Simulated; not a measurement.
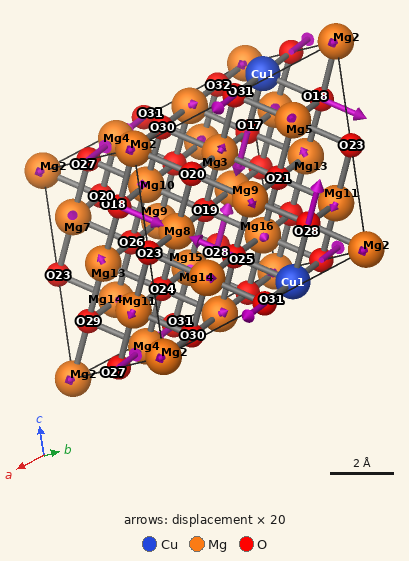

A relaxation of a defect cell of composition Mg15CuO16 (cell charge −1). The starting structure is drawn; purple arrows show the displacements, magnified 20 times.

A ball-and-stick model of the cell of the calculation, seen from a free direction.

Case: Cu on a Mg site (a), charge -1, atoms relaxed at the host's cell.

The calculation used DFT PBE, scalar-relativistic, plane waves, PAW.

The input:
```yaml
crystal:
  lattice:
    - [-4.2535896552, 4.2535896552, -4.2535896552]
    - [4.2535896552, 4.2535896552, 4.2535896552]
    - [4.2535896552, -4.2535896552, -4.2535896552]
  atoms:
    - { symbol: Cu, position: [0.25, 0.75, 0.0], spin: 2.0 }
    - { symbol: Mg, position: [0.0005188527, -0.0005188527, 0.0] }
    - { symbol: Mg, position: [0.4994811473, 0.75, 0.7505188527] }
    - { symbol: Mg, position: [0.75, 0.25, 0.0] }
    - { symbol: Mg, position: [0.25, -0.0005188527, 0.7505188527] }
    - { symbol: Mg, position: [0.4994811473, 0.5005188527, 0.0] }
    - { symbol: Mg, position: [0.0005188527, 0.2510377055, 0.7505188527] }
    - { symbol: Mg, position: [0.75, 0.75, 0.5] }
    - { symbol: Mg, position: [0.4994811473, -0.0005188527, 0.4989622945] }
    - { symbol: Mg, position: [0.7510377055, 0.5005188527, 0.7505188527] }
    - { symbol: Mg, position: [0.0005188527, 0.75, 0.2494811473] }
    - { symbol: Mg, position: [0.25, 0.25, 0.5] }
    - { symbol: Mg, position: [0.0005188527, 0.5005188527, 0.5010377055] }
    - { symbol: Mg, position: [0.7489622945, -0.0005188527, 0.2494811473] }
    - { symbol: Mg, position: [0.4994811473, 0.2489622945, 0.2494811473] }
    - { symbol: Mg, position: [0.25, 0.5005188527, 0.2494811473] }
    - { symbol: O, position: [0.25, 0.4967893259, 0.7467893259] }
    - { symbol: O, position: [-0.0032106741, 0.75, 0.7467893259] }
    - { symbol: O, position: [0.5, 0.5, 0.5] }
    - { symbol: O, position: [0.75, 0.0, 0.75] }
    - { symbol: O, position: [0.25, 0.75, 0.5] }
    - { symbol: O, position: [0.5, 0.25, 0.75] }
    - { symbol: O, position: [0.0, 0.0, 0.5] }
    - { symbol: O, position: [0.75, 0.5, 0.25] }
    - { symbol: O, position: [0.5032106741, 0.75, 0.2532106741] }
    - { symbol: O, position: [0.75, 0.25, 0.5] }
    - { symbol: O, position: [-0.0032106741, 0.4967893259, 0.0] }
    - { symbol: O, position: [0.25, 0.0032106741, 0.2532106741] }
    - { symbol: O, position: [0.0, 0.25, 0.25] }
    - { symbol: O, position: [0.75, 0.75, 0.0] }
    - { symbol: O, position: [0.5032106741, 0.0032106741, 0.0] }
    - { symbol: O, position: [0.25, 0.25, 0.0] }
  host:
    lattice:
      - [0.0, 2.1267948276, 2.1267948276]
      - [2.1267948276, 0.0, 2.1267948276]
      - [2.1267948276, 2.1267948276, 0.0]
    atoms:
      - { symbol: Mg, position: [0.0, 0.0, 0.0] }
      - { symbol: O, position: [0.5, 0.5, 0.5] }
total_charge: -1
basis:
  ecutwfc: 420
  xc_grid: 2
kpoints:
  mp_grid: { grid: [2, 2, 2], shift: [0.5, 0.5, 0.5] }
hamiltonian:
  xc: pbe
scf:
  occupations: { method: gaussian, width: 0.01 }
output:
  forces: true
  stress: false
  eigenvalues: true
  populations: true
  charged_corrections:
    defect_position: [0.25, 0.75, 0.0]
    epsilon: [[11.1915, 0.0, 0.0], [0.0, 11.1915, 0.0], [0.0, 0.0, 11.1915]]
  write_density: true
  write_potential: true
  elf: true
  volumetric_format: npy
magnetization:
  spin_polarized: true
relax:
  adjacent_minimum: "off"
  f_tol: 0.025
  max_steps: 45
```

Launched with:
```bash
dft run input.yaml --threads 4 --pin off --max-ram 6144MiB --backend cpu --events-out ev --progress --plain --runs-dir out
```

> Atoms of which element are displaced furthest, and by how much?

Oxygen: up to 0.083 Å, against 0.017 Å for magnesium.

> What did the optimiser do to the structure, and how much energy did it gain?

The energy falls by 0.412 eV per cell of the calculation in 2 accepted moves (3 points after the start). Largest force component: 1.4 eV/Å at the start, 0.021 eV/Å at the end. 1 step only repeated the SCF at the same geometry. The largest moves, 0.083 Å, are those of O17, O18, O25, O27, O28 and O31. O28 goes along [0 1 1]. Largest moves by element: O 0.083 Å, Mg 0.017 Å. Cu stays in place. The cell doesn't change. Some distances before and after: Mg12–O17 2.099 → 2.017 Å, Cu1–O17 2.154 → 2.237 Å, Mg10–O19 2.131 → 2.143 Å, Mg10–O18 2.123 → 2.114 Å. Among the angles between lasting bonds that change: O25–Mg9–O28 91.7° → 96.9°, Mg2–O28–Mg9 178.3° → 173.1°, O20–Mg9–O28 179.0° → 176.1°. The program noted that the starting moments weren't kept. The run took 46 s on 4 threads of Arm Neoverse N1, on a shared host, peak memory 1.1 GiB.

Limits of the set-up: the periodic images lie only 7.4 Å apart, so the values are limited by the cell's size; the cell is charged, on a uniform background, and energies carry no finite-size correction.
